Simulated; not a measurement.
Geometry relaxation of LaGd₃Cl₄O₄ (part 1 of 3)

- system: LaGd₃Cl₄O₄ (disordered cell, 12 atoms in the cell)
- method: DFT PBE, scalar-relativistic, plane waves, PAW, spin-polarised

The structure derives from a Materials Project entry. The run did not end well. It belongs to a series of runs on one base structure; here: atoms packed at random, overlaps relaxed. Figures and captions count atoms from 1; the log counts them from 0 in places.

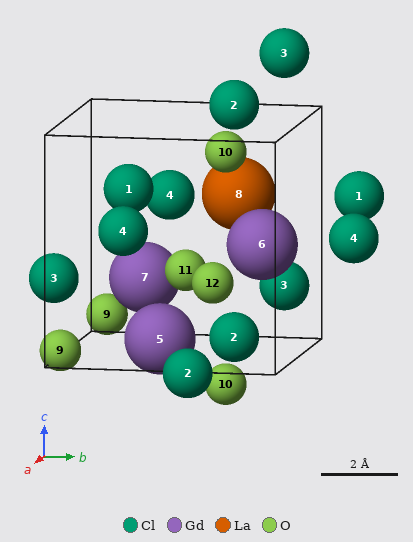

**Figure 1.** The structure as given in the input (spheres-only view of the cell of the calculation, seen slightly off an axis; bonded neighbours outside the cell are drawn too; atoms are numbered from 1 in the order of the input). An atom can appear more than once, as a periodic image.

**Input file**
```yaml
crystal:
  lattice:
    - [6.2008984317, 0.0, 0.0]
    - [0.0, 6.2008984317, 0.0]
    - [0.0, 0.0, 6.2008984317]
  atoms:
    - { symbol: Cl, position: [0.3200421145, 0.226496114, 0.6707964052] }
    - { symbol: Cl, position: [0.0500314008, 0.6299646588, 0.0031066972] }
    - { symbol: Cl, position: [0.3746999038, 0.9132577909, 0.2848187788] }
    - { symbol: Cl, position: [0.8753059416, 0.3150999433, 0.5779732557] }
    - { symbol: Gd, position: [0.657198972, 0.4307219631, 0.0839195388], spin: 7.467 }
    - { symbol: Gd, position: [0.8313385735, 0.9093173682, 0.532229448], spin: 7.467 }
    - { symbol: Gd, position: [0.1184031005, 0.2556092939, 0.2587624696], spin: 7.467 }
    - { symbol: La, position: [0.4315575717, 0.7261903215, 0.6830696838] }
    - { symbol: O, position: [0.870616437, 0.042283389, 0.0551222325] }
    - { symbol: O, position: [0.6561091374, 0.7158883914, 0.8976195254] }
    - { symbol: O, position: [0.4314406134, 0.4966821858, 0.3458083142] }
    - { symbol: O, position: [0.7445433436, 0.677128287, 0.3460576425] }
basis:
  ecutwfc: 420
kpoints:
  mp_grid: { grid: [1, 1, 1] }
hamiltonian:
  xc: pbe
scf:
  occupations: { method: gaussian, width: 0.1 }
  lower_state_search: "off"
  convergence: { dr2_threshold: 0.0001 }
output:
  forces: true
  stress: false
  eigenvalues: true
  populations: true
  hubbard: { sites: [{ species: Gd, l: f }] }
magnetization:
  spin_polarized: true
relax:
  adjacent_minimum: "off"
  f_tol: 0.3
  max_steps: 10
```

Hardware: 8 threads of AMD EPYC (Zen 3), 32 GiB of memory available, shared host.

Launched with:
```bash
dft run input.yaml --threads 8 --pin off --max-ram 14336MiB --backend cpu --events-out ev --progress --plain --runs-dir out
```

**The program's output**
```
Warning: scf.convergence.dr2_threshold = 1e-4 eV is looser than this run's default, which is 1e-7 eV or tighter. The error in the forces grows as the threshold's square root, so leave the key out unless less accurate forces are enough
Gd: projections on atomic orbitals take those of the free atom [Kr 4d10] 4f7 5s2 5p6 5d1 6s2, of charge +0.00 (hamiltonian.pseudopotentials.projection_atoms); the dataset's partial waves leave at most 2.5e-4 of an orbital's norm unspanned inside its sphere
La: projections on atomic orbitals take those of the free atom [Kr 4d10] 4f0 5s2 5p6 5d1 6s2, of charge +0.00 (hamiltonian.pseudopotentials.projection_atoms); the dataset's partial waves leave at most 1.9e-5 of an orbital's norm unspanned inside its sphere
Engine: dft, x86_64-unknown-linux-gnu
Pseudopotentials: kind: paw
Pseudopotential: Cl, paw, valence charge 7, recommended cutoff 420 eV (normal), Cl.paw
Pseudopotential: Gd, paw, valence charge 18, recommended cutoff 420 eV (normal), Gd.paw
Pseudopotential: La, paw, valence charge 11, recommended cutoff 420 eV (normal), La.paw
Pseudopotential: O, paw, valence charge 6, recommended cutoff 420 eV (normal), O.paw
Functional definition: PBE
  parameter kappa = 0.804
  parameter beta = 0.06672455060314922
  exchange = pbe_x(kappa = kappa, mu = beta*pi^2/3)
  correlation = pbe_c(beta = beta)
Crystal: 12 atoms, lattice volume = 238.432 Å³
Basis set: ecut = 420 eV, 4697 PW (Γ), exchange–correlation on 90×90×90 points (8 copies of the dense FFT grid, shifted against one another)
Bands: 84, of which v1, the nominal top of the filled ones, is band 59 counted from 1 (58 counted from 0)
Symmetry: 1 space group operations
Space group: P1 (ITA 1), of the structure as read, at distance tolerance 6.2e-5 Å
Magnetic group: BNS 1.1 (UNI 1), of the structure as read, at distance tolerance 6.2e-5 Å
k-points: 1
Non-local potential: Cl, projectors of the file, l = 0: 2, l = 1: 2, l = 2: 2
Non-local potential: Gd, projectors of the file, l = 0: 3, l = 1: 2, l = 2: 2, l = 3: 3
Non-local potential: La, projectors of the file, l = 0: 3, l = 1: 2, l = 2: 2, l = 3: 3
Non-local potential: O, projectors of the file, l = 0: 2, l = 1: 2, l = 2: 1
PAW form: soft (Blöchl's): semilocal exchange-correlation on the pseudo side does not see the compensation charge
PAW one-centre angular grid: Cl, 110 points (default); XC on 64 Gauss nodes
PAW one-centre angular grid: Gd, 590 points (default); XC on 64 Gauss nodes
PAW one-centre angular grid: La, 590 points (default); XC on 64 Gauss nodes
PAW one-centre angular grid: O, 110 points (default); XC on 64 Gauss nodes
Initial density: superposition of atomic densities (chi_scale 0.1, normalization cell, long waves kept (reshape's long-wave potential 0.03 eV rms))
Starting moments: Σ|m| = 22.401 μB on 3 of 12 sites
Initial wavefunctions: pseudopotential atomic-orbital guess
Functional: x = pbe(κ = 0.804, μ = 0.2195149727645171), c = pbe(β = 0.06672455060314922)
SCF iter   1: F=—  HF=-40901.047448 eV  |F-HF|=—  |Δ(HF+E_count)|=         —  Δρ=5.53e-1 (↑2.03e-1 ↓5.53e-1)  dr2=1.72e3  dr2_m=8.89e1  M=2.320 μB ∫|m|=2.849 μB  β_m=0.02  ethr=3.10e-3  ⟨swp⟩=6.0  Hψ=618  notcnv=0
Mixer restart at iter 1: flushing history
preconditioner: auto → Kerker (q_TF=auto, 2.423 Å⁻¹)  [metal: Δε(μ)=0.048 eV  Ē_g=10.594 eV  σ=0.100 eV  W_gap=0.26  n_scr=56 (ndim 8)  ℏωp=25.1 eV  f_vac=0.000  D(μ)=12.25/eV (n_scr^D=122)]
spin=Collinear: Kerker preconditioning applied to the charge; magnetization (m = ρ↑ − ρ↓) channel mixes plain (no charge-response kernel on spin).
SCF iter   2: F=—  HF=-40862.801742 eV  |F-HF|=—  |Δ(HF+E_count)|=    3.82e1  Δρ=4.21e-1 (↑1.78e-1 ↓4.21e-1)  dr2=1.06e3  dr2_m=6.06e1  M=8.362 μB ∫|m|=8.896 μB  β_m=0.03  ethr=3.10e-3  ⟨swp⟩=3.0  Hψ=334  notcnv=0  defer=28
Mixer restart at iter 2: flushing history
SCF iter   3: F=—  HF=-40846.666003 eV  |F-HF|=—  |Δ(HF+E_count)|=    1.61e1  Δρ=2.57e-1 (↑1.51e-1 ↓2.57e-1)  dr2=3.75e2  dr2_m=3.97e1  M=14.783 μB ∫|m|=15.739 μB  β_m=0.03  ethr=3.10e-3  ⟨swp⟩=3.0  Hψ=327  notcnv=0  defer=28
Mixer restart at iter 3: flushing history
SCF iter   4: F=—  HF=-40844.173773 eV  |F-HF|=—  |Δ(HF+E_count)|=    2.49e0  Δρ=1.38e-1 (↑1.38e-1 ↓1.36e-1)  dr2=7.74e1  dr2_m=3.30e1  M=19.090 μB ∫|m|=19.752 μB  β_m=0.03  ethr=3.10e-3  ⟨swp⟩=4.0  Hψ=356  notcnv=0  defer=15
Mixer restart at iter 4: flushing history
SCF iter   5: F=—  HF=-40843.577279 eV  |F-HF|=—  |Δ(HF+E_count)|=   5.96e-1  Δρ=1.54e-1 (↑1.33e-1 ↓1.54e-1)  dr2=2.65e1  dr2_m=4.23e1  M=20.935 μB ∫|m|=21.266 μB  β_m=0.19  ethr=3.10e-3  ⟨swp⟩=2.5  Hψ=186  notcnv=0  defer=15
Mixer restart at iter 5: flushing history
SCF iter   6: F=—  HF=-40842.634129 eV  |F-HF|=—  |Δ(HF+E_count)|=   9.43e-1  Δρ=1.30e-1 (↑1.11e-1 ↓1.30e-1)  dr2=2.07e1  dr2_m=2.99e1  M=20.940 μB ∫|m|=21.214 μB  β_m=0.34  ethr=3.10e-3  ⟨swp⟩=2.0  Hψ=221  notcnv=0  defer=19
Mixer restart at iter 6: flushing history
SCF iter   7: F=—  HF=-40840.685929 eV  |F-HF|=—  |Δ(HF+E_count)|=    1.95e0  Δρ=9.25e-2 (↑7.74e-2 ↓9.25e-2)  dr2=1.57e1  dr2_m=1.43e1  M=20.951 μB ∫|m|=21.106 μB  β_m=0.45  ethr=3.10e-3  ⟨swp⟩=2.5  Hψ=311  notcnv=0  defer=19
Mixer restart at iter 7: flushing history
SCF iter   8: F=—  HF=-40838.809253 eV  |F-HF|=—  |Δ(HF+E_count)|=    1.88e0  Δρ=5.93e-2 (↑4.78e-2 ↓5.93e-2)  dr2=1.15e1  dr2_m=5.21e0  M=20.986 μB ∫|m|=21.074 μB  β_m=0.61  ethr=3.10e-3  ⟨swp⟩=3.0  Hψ=325  notcnv=0  defer=20
Mixer restart at iter 8: flushing history
SCF iter   9: F=—  HF=-40838.201817 eV  |F-HF|=—  |Δ(HF+E_count)|=   6.07e-1  Δρ=3.36e-2 (↑2.61e-2 ↓3.36e-2)  dr2=7.87e0  dr2_m=1.20e0  M=20.997 μB ∫|m|=21.059 μB  β_m=0.30  ethr=3.10e-3  ⟨swp⟩=3.0  Hψ=233  notcnv=0  defer=20
Mixer restart at iter 9: flushing history
spin-set hold released at iteration 9 (site moments contracting): the magnetisation degrees of freedom join the quasi-Newton model from the next iteration; the mixer history was flushed
SCF iter  10: F=—  HF=-40841.686065 eV  |F-HF|=—  |Δ(HF+E_count)|=    3.48e0  Δρ=2.78e-2 (↑2.04e-2 ↓2.78e-2)  dr2=4.51e0  dr2_m=8.40e-1  M=21.000 μB ∫|m|=21.071 μB  β_m=0.65  ethr=3.10e-3  ⟨swp⟩=2.0  Hψ=255  notcnv=0  defer=25
SCF iter  11: F=—  HF=-40845.105986 eV  |F-HF|=—  |Δ(HF+E_count)|=    3.42e0  Δρ=8.66e-3 (↑8.66e-3 ↓5.96e-3)  dr2=5.40e-1  dr2_m=1.03e-2  M=21.000 μB ∫|m|=21.108 μB  β_m=0.69  ethr=3.10e-3  ⟨swp⟩=4.5  Hψ=326  notcnv=0  defer=25
SCF iter  12: F=—  HF=-40845.113335 eV  |F-HF|=—  |Δ(HF+E_count)|=   7.35e-3  Δρ=6.84e-3 (↑4.46e-3 ↓6.84e-3)  dr2=5.02e-1  dr2_m=4.85e-3  M=21.000 μB ∫|m|=21.124 μB  β_m=0.70  ethr=4.62e-4  ⟨swp⟩=3.5  Hψ=304  notcnv=0  defer=24
SCF iter  13: F=—  HF=-40845.070794 eV  |F-HF|=—  |Δ(HF+E_count)|=   4.25e-2  Δρ=2.75e-3 (↑2.52e-3 ↓2.75e-3)  dr2=1.36e-1  dr2_m=3.04e-4  M=21.000 μB ∫|m|=21.094 μB  β_m=0.69  ethr=4.29e-4  ⟨swp⟩=4.0  Hψ=249  notcnv=0  defer=24
SCF iter  14: F=—  HF=-40845.060345 eV  |F-HF|=—  |Δ(HF+E_count)|=   1.04e-2  Δρ=2.23e-3 (↑2.05e-3 ↓2.23e-3)  dr2=5.68e-2  dr2_m=1.15e-3  M=21.000 μB ∫|m|=21.121 μB  β_m=0.62  ethr=1.16e-4  ⟨swp⟩=3.0  Hψ=313  notcnv=0  defer=25
SCF iter  15: F=—  HF=-40845.053360 eV  |F-HF|=—  |Δ(HF+E_count)|=   6.99e-3  Δρ=7.85e-4 (↑7.50e-4 ↓7.85e-4)  dr2=1.51e-2  dr2_m=3.86e-5  M=21.000 μB ∫|m|=21.113 μB  β_m=0.69  ethr=4.85e-5  ⟨swp⟩=2.5  Hψ=250  notcnv=0  defer=25
SCF iter  16: F=—  HF=-40845.054241 eV  |F-HF|=—  |Δ(HF+E_count)|=   8.81e-4  Δρ=7.02e-4 (↑5.60e-4 ↓7.02e-4)  dr2=6.46e-3  dr2_m=4.24e-5  M=21.000 μB ∫|m|=21.114 μB  β_m=0.56  ethr=1.29e-5  ⟨swp⟩=2.0  Hψ=265  notcnv=0  defer=25
SCF iter  17: F=—  HF=-40845.053419 eV  |F-HF|=—  |Δ(HF+E_count)|=   8.22e-4  Δρ=2.01e-4 (↑1.86e-4 ↓2.01e-4)  dr2=9.52e-4  dr2_m=3.72e-6  M=21.000 μB ∫|m|=21.116 μB  β_m=0.78  ethr=5.52e-6  ⟨swp⟩=2.5  Hψ=275  notcnv=0  defer=25
SCF iter  18: F=—  HF=-40845.053638 eV  |F-HF|=—  |Δ(HF+E_count)|=   2.19e-4  Δρ=2.54e-4 (↑1.46e-4 ↓2.54e-4)  dr2=5.68e-4  dr2_m=1.10e-5  M=21.000 μB ∫|m|=21.118 μB  β_m=0.76  ethr=8.13e-7  ⟨swp⟩=2.0  Hψ=274  notcnv=0  defer=25
SCF iter  19: F=—  HF=-40845.053655 eV  |F-HF|=—  |Δ(HF+E_count)|=   1.64e-5  Δρ=2.04e-4 (↑1.15e-4 ↓2.04e-4)  dr2=3.72e-4  dr2_m=6.92e-6  M=21.000 μB ∫|m|=21.118 μB  β_m=0.70  ethr=4.86e-7  ⟨swp⟩=2.0  Hψ=258  notcnv=0  defer=25
SCF iter  20: F=-40845.053563 eV  HF=-40845.053616 eV  |F-HF|=5.24e-5  |Δ(HF+E_count)|=   3.90e-5  Δρ=7.14e-5 (↑7.14e-5 ↓7.11e-5)  dr2=8.28e-5  dr2_m=1.79e-7  M=21.000 μB ∫|m|=21.118 μB  ethr=8.55e-8  ⟨swp⟩=13.5  Hψ=961  notcnv=0
SCF 1 converged in 20 iterations: F = -40845.053563 eV  dr2 = 8.28e-5
  greatest PAW one-centre occupation: 0.999 electrons in one spin orbital (limit 2), on the Gd atom at site 4 (counted from 0), in its partial waves of l = 0
relax step   1: F+E_penalty+E_count = -40845.05356318 eV  Δ(F+E_penalty+E_count) = +0.000e0 eV  max|allowed force component| = 3.870e0 eV/Å  Δτ_max = 0.0000 Å  (20 SCF iters, accepted)
Initial density: handed on by an earlier stage of this run
Starting moments: Σ|m| = 22.401 μB on 3 of 12 sites; this step starts from the density that it was given
Initial wavefunctions: those handed on with the density
iter 1 solved again at ethr=7.11e-4 eV; its pass at ethr=3.10e-3 eV (dr2=8.32e-1 eV) is discarded
SCF iter   1: F=—  HF=-40847.171197 eV  |F-HF|=—  |Δ(HF+E_count)|=         —  Δρ=3.64e-2 (↑3.22e-2 ↓3.64e-2)  dr2=8.31e-1  dr2_m=2.39e0  M=21.000 μB ∫|m|=21.114 μB  β_m=0.30  ethr=7.11e-4  ⟨swp⟩=1.0  Hψ=676  notcnv=0  defer=23
preconditioner: auto → Resta (q_TF=auto, 2.423 Å⁻¹)  ε∞=6.1  [insulator: Δε(μ)=1.380 eV  Ē_g=11.120 eV  σ=0.100 eV  W_gap=1.00  n_scr=56 (ndim 8)  ℏωp=25.1 eV  f_vac=0.032  D(μ)=0.00/eV (n_scr^D=0)  ε∞_Penn≈6.1]
spin=Collinear: Resta preconditioning applied to the charge; magnetization (m = ρ↑ − ρ↓) channel mixes plain (no charge-response kernel on spin).
SCF iter   2: F=—  HF=-40847.449952 eV  |F-HF|=—  |Δ(HF+E_count)|=   2.79e-1  Δρ=2.58e-2 (↑2.28e-2 ↓2.58e-2)  dr2=2.33e-1  dr2_m=1.23e0  M=21.000 μB ∫|m|=21.104 μB  β_m=0.60  ethr=7.10e-4  ⟨swp⟩=2.0  Hψ=284  notcnv=0  defer=23
SCF iter   3: F=—  HF=-40847.931654 eV  |F-HF|=—  |Δ(HF+E_count)|=   4.82e-1  Δρ=8.74e-3 (↑7.15e-3 ↓8.74e-3)  dr2=4.54e-1  dr2_m=3.99e-2  M=21.000 μB ∫|m|=21.122 μB  β_m=0.51  ethr=1.99e-4  ⟨swp⟩=3.0  Hψ=363  notcnv=0  defer=24
SCF iter   4: F=—  HF=-40847.858778 eV  |F-HF|=—  |Δ(HF+E_count)|=   7.29e-2  Δρ=1.26e-3 (↑9.68e-4 ↓1.26e-3)  dr2=9.35e-3  dr2_m=6.14e-4  M=21.000 μB ∫|m|=21.099 μB  β_m=0.51  ethr=1.99e-4  ⟨swp⟩=2.5  Hψ=288  notcnv=0  defer=24
SCF iter   5: F=—  HF=-40847.857824 eV  |F-HF|=—  |Δ(HF+E_count)|=   9.53e-4  Δρ=5.82e-4 (↑4.70e-4 ↓5.82e-4)  dr2=2.19e-3  dr2_m=9.32e-5  M=21.000 μB ∫|m|=21.103 μB  β_m=0.58  ethr=7.99e-6  ⟨swp⟩=2.5  Hψ=316  notcnv=0  defer=24
SCF iter   6: F=—  HF=-40847.857743 eV  |F-HF|=—  |Δ(HF+E_count)|=   8.08e-5  Δρ=3.01e-4 (↑2.68e-4 ↓3.01e-4)  dr2=7.55e-4  dr2_m=9.74e-6  M=21.000 μB ∫|m|=21.102 μB  β_m=0.54  ethr=1.87e-6  ⟨swp⟩=2.0  Hψ=223  notcnv=0  defer=24
SCF iter   7: F=—  HF=-40847.857680 eV  |F-HF|=—  |Δ(HF+E_count)|=   6.37e-5  Δρ=1.07e-4 (↑8.81e-5 ↓1.07e-4)  dr2=1.22e-4  dr2_m=2.60e-6  M=21.000 μB ∫|m|=21.102 μB  β_m=0.63  ethr=6.45e-7  ⟨swp⟩=2.0  Hψ=231  notcnv=0  defer=24
SCF iter   8: F=-40847.857686 eV  HF=-40847.857700 eV  |F-HF|=1.42e-5  |Δ(HF+E_count)|=   2.09e-5  Δρ=6.28e-5 (↑4.66e-5 ↓6.28e-5)  dr2=3.70e-5  dr2_m=7.79e-7  M=21.000 μB ∫|m|=21.102 μB  ethr=8.55e-8  ⟨swp⟩=11.5  Hψ=937  notcnv=0
SCF 2 converged in 8 iterations: F = -40847.857686 eV  dr2 = 3.70e-5
[... from here on the iterations of each SCF are left out, up to the last one ...]
relax step   2: F+E_penalty+E_count = -40847.85768616 eV  Δ(F+E_penalty+E_count) = -2.804e0 eV  max|allowed force component| = 2.952e0 eV/Å  Δτ_max = 0.1950 Å  (8 SCF iters, accepted)
preconditioner: auto → Resta (q_TF=auto, 2.423 Å⁻¹)  ε∞=6.1  [insulator: Δε(μ)=1.435 eV  Ē_g=11.150 eV  σ=0.100 eV  W_gap=1.00  n_scr=56 (ndim 8)  ℏωp=25.1 eV  f_vac=0.032  D(μ)=0.00/eV (n_scr^D=0)  ε∞_Penn≈6.1]
spin=Collinear: Resta preconditioning applied to the charge; magnetization (m = ρ↑ − ρ↓) channel mixes plain (no charge-response kernel on spin).
SCF 3 converged in 7 iterations: F = -40849.685541 eV  dr2 = 8.71e-5
relax step   3: F+E_penalty+E_count = -40849.68554115 eV  Δ(F+E_penalty+E_count) = -1.828e0 eV  max|allowed force component| = 2.012e0 eV/Å  Δτ_max = 0.1949 Å  (7 SCF iters, accepted)
preconditioner: auto → Resta (q_TF=auto, 2.423 Å⁻¹)  ε∞=6.0  [insulator: Δε(μ)=1.537 eV  Ē_g=11.231 eV  σ=0.100 eV  W_gap=1.00  n_scr=56 (ndim 8)  ℏωp=25.1 eV  f_vac=0.034  D(μ)=0.00/eV (n_scr^D=0)  ε∞_Penn≈6.0]
spin=Collinear: Resta preconditioning applied to the charge; magnetization (m = ρ↑ − ρ↓) channel mixes plain (no charge-response kernel on spin).
SCF 4 converged in 7 iterations: F = -40851.146580 eV  dr2 = 5.25e-5
relax step   4: F+E_penalty+E_count = -40851.14658040 eV  Δ(F+E_penalty+E_count) = -1.461e0 eV  max|allowed force component| = 1.470e0 eV/Å  Δτ_max = 0.1987 Å  (7 SCF iters, accepted)
preconditioner: auto → Resta (q_TF=auto, 2.423 Å⁻¹)  ε∞=5.9  [insulator: Δε(μ)=1.758 eV  Ē_g=11.358 eV  σ=0.100 eV  W_gap=1.00  n_scr=56 (ndim 8)  ℏωp=25.1 eV  f_vac=0.034  D(μ)=0.00/eV (n_scr^D=0)  ε∞_Penn≈5.9]
spin=Collinear: Resta preconditioning applied to the charge; magnetization (m = ρ↑ − ρ↓) channel mixes plain (no charge-response kernel on spin).
SCF 5 converged in 7 iterations: F = -40852.471286 eV  dr2 = 8.13e-5
relax step   5: F+E_penalty+E_count = -40852.47128585 eV  Δ(F+E_penalty+E_count) = -1.325e0 eV  max|allowed force component| = 2.051e0 eV/Å  Δτ_max = 0.2000 Å  (7 SCF iters, accepted)
preconditioner: auto → Resta (q_TF=auto, 2.423 Å⁻¹)  ε∞=5.8  [insulator: Δε(μ)=2.040 eV  Ē_g=11.471 eV  σ=0.100 eV  W_gap=1.00  n_scr=56 (ndim 8)  ℏωp=25.1 eV  f_vac=0.035  D(μ)=0.00/eV (n_scr^D=0)  ε∞_Penn≈5.8]
spin=Collinear: Resta preconditioning applied to the charge; magnetization (m = ρ↑ − ρ↓) channel mixes plain (no charge-response kernel on spin).
SCF 6 converged in 7 iterations: F = -40853.525204 eV  dr2 = 6.06e-5
relax step   6: F+E_penalty+E_count = -40853.52520440 eV  Δ(F+E_penalty+E_count) = -1.054e0 eV  max|allowed force component| = 1.427e0 eV/Å  Δτ_max = 0.1949 Å  (7 SCF iters, accepted)
preconditioner: auto → Resta (q_TF=auto, 2.423 Å⁻¹)  ε∞=5.7  [insulator: Δε(μ)=2.348 eV  Ē_g=11.576 eV  σ=0.100 eV  W_gap=1.00  n_scr=56 (ndim 8)  ℏωp=25.1 eV  f_vac=0.040  D(μ)=0.00/eV (n_scr^D=0)  ε∞_Penn≈5.7]
spin=Collinear: Resta preconditioning applied to the charge; magnetization (m = ρ↑ − ρ↓) channel mixes plain (no charge-response kernel on spin).
SCF 7 converged in 7 iterations: F = -40854.442887 eV  dr2 = 6.92e-5
relax step   7: F+E_penalty+E_count = -40854.44288653 eV  Δ(F+E_penalty+E_count) = -9.177e-1 eV  max|allowed force component| = 9.075e-1 eV/Å  Δτ_max = 0.1949 Å  (7 SCF iters, accepted)
preconditioner: auto → Resta (q_TF=auto, 2.423 Å⁻¹)  ε∞=5.6  [insulator: Δε(μ)=2.567 eV  Ē_g=11.650 eV  σ=0.100 eV  W_gap=1.00  n_scr=56 (ndim 8)  ℏωp=25.1 eV  f_vac=0.049  D(μ)=0.00/eV (n_scr^D=0)  ε∞_Penn≈5.6]
spin=Collinear: Resta preconditioning applied to the charge; magnetization (m = ρ↑ − ρ↓) channel mixes plain (no charge-response kernel on spin).
SCF 8 converged in 8 iterations: F = -40855.241505 eV  dr2 = 2.62e-5
relax step   8: F+E_penalty+E_count = -40855.24150495 eV  Δ(F+E_penalty+E_count) = -7.986e-1 eV  max|allowed force component| = 7.373e-1 eV/Å  Δτ_max = 0.1949 Å  (8 SCF iters, accepted)
preconditioner: auto → Resta (q_TF=auto, 2.423 Å⁻¹)  ε∞=5.6  [insulator: Δε(μ)=2.623 eV  Ē_g=11.677 eV  σ=0.100 eV  W_gap=1.00  n_scr=56 (ndim 8)  ℏωp=25.1 eV  f_vac=0.052  D(μ)=0.00/eV (n_scr^D=0)  ε∞_Penn≈5.6]
spin=Collinear: Resta preconditioning applied to the charge; magnetization (m = ρ↑ − ρ↓) channel mixes plain (no charge-response kernel on spin).
SCF 9 converged in 7 iterations: F = -40855.771031 eV  dr2 = 2.10e-5
relax step   9: F+E_penalty+E_count = -40855.77103077 eV  Δ(F+E_penalty+E_count) = -5.295e-1 eV  max|allowed force component| = 5.297e-1 eV/Å  Δτ_max = 0.1962 Å  (7 SCF iters, accepted)
```

Timing: the PBE relaxation behind this (12 atoms in its input) lasted 15 s of wall time on 8 threads of AMD EPYC 7R43 (Zen 3). The machine was shared, and the program was a development build.
